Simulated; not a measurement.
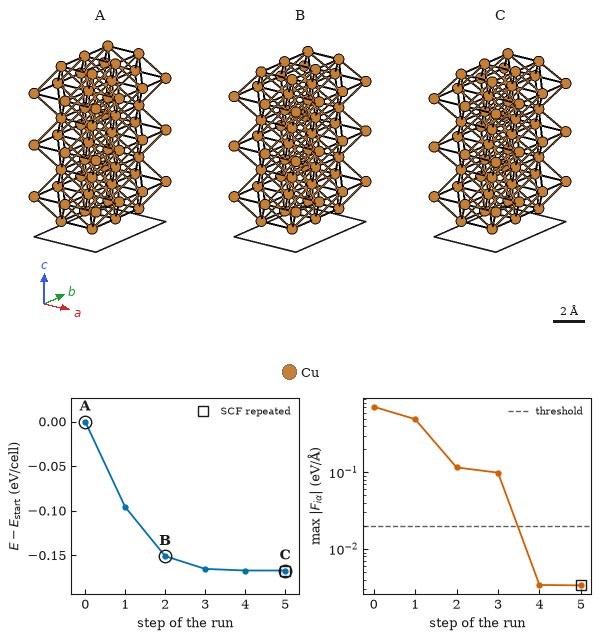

Frames of a constrained relaxation of a slab of composition Cu, marked on the history of the run. A ball-and-stick model of the 2 × 3 repeat of the cell, outlined in the plane, without the vacuum, seen from a free direction.

The slab is the (1 0 0) face of Cu. The run lets the atoms move in a fixed cell, from this start: the (1 0 0) slab of Cu, cut from the database cell, not relaxed. 3 atoms are held fixed.

Theory: Kohn-Sham DFT of a periodic cell, LDA, built-in PAW.

Input
```yaml
crystal:
  lattice:
    - [2.556191014, 0.0, 0.0]
    - [0.0, 2.556191014, 0.0]
    - [0.0, 0.0, 25.845]
  atoms:
    - { symbol: Cu, position: [0.5, 0.5, 0.2901915264] }
    - { symbol: Cu, position: [0.0, 0.0, 0.3601276843] }
    - { symbol: Cu, position: [0.5, 0.5, 0.4300638421] }
    - { symbol: Cu, position: [0.0, 0.0, 0.5] }
    - { symbol: Cu, position: [0.5, 0.5, 0.5699361579] }
    - { symbol: Cu, position: [0.0, 0.0, 0.6398723157] }
    - { symbol: Cu, position: [0.5, 0.5, 0.7098084736] }
hamiltonian:
  xc: lda
  pseudopotentials: { kind: paw }
kpoints:
  mp_grid: { grid: [10, 10, 1] }
scf:
  occupations: { method: fermi_dirac, width: 0.05 }
output:
  forces: true
  eigenvalues: true
relax:
  f_tol: 0.02
  max_steps: 40
  constraints: [{ sites: [0, 1, 2] }]
efield:
  axis: 3
  dipole_correction: true
  ramp_width: 0.04
```

Command:
```bash
dft run input.yaml --threads 4 --pin off --max-ram 11264MiB --backend cpu --events-out ev --progress --plain --runs-dir out
```

Describe the path.

Over 4 accepted moves (5 points after the start) the energy falls by 0.167 eV per cell of the calculation. The largest force component left free by the constraints goes from 0.72 to 0.0034 eV/Å. 1 step only repeated the SCF at the same geometry. A Cu atom moves most: 0.55 Å along the normal (−c). The cell doesn't change. Among the contacts that change: Cu–Cu 2.556 → 2.432 Å, Cu–Cu 2.556 → 2.467 Å. Cost: 52 s on 4 threads of Arm Neoverse V2, with other jobs on the host, peak memory 0.66 GiB. From step 0 to 2: a Cu atom moves most (0.39 Å), energy −0.151 eV per cell of the calculation. From step 2 to 5: a Cu atom moves most (0.16 Å), energy −16.1 meV per cell of the calculation.

```json
{"step": "0", "E − E(0), meV/atom": "0.00", "largest force component, eV/Å": "0.7154", "note": ""}
{"step": "1", "E − E(0), meV/atom": "-13.68", "largest force component, eV/Å": "0.4921", "note": ""}
{"step": "2", "E − E(0), meV/atom": "-21.56", "largest force component, eV/Å": "0.1156", "note": ""}
{"step": "3", "E − E(0), meV/atom": "-23.61", "largest force component, eV/Å": "0.0988", "note": ""}
{"step": "4", "E − E(0), meV/atom": "-23.87", "largest force component, eV/Å": "0.0034", "note": ""}
{"step": "5", "E − E(0), meV/atom": "-23.87", "largest force component, eV/Å": "0.0034", "note": "same geometry, SCF repeated"}
```
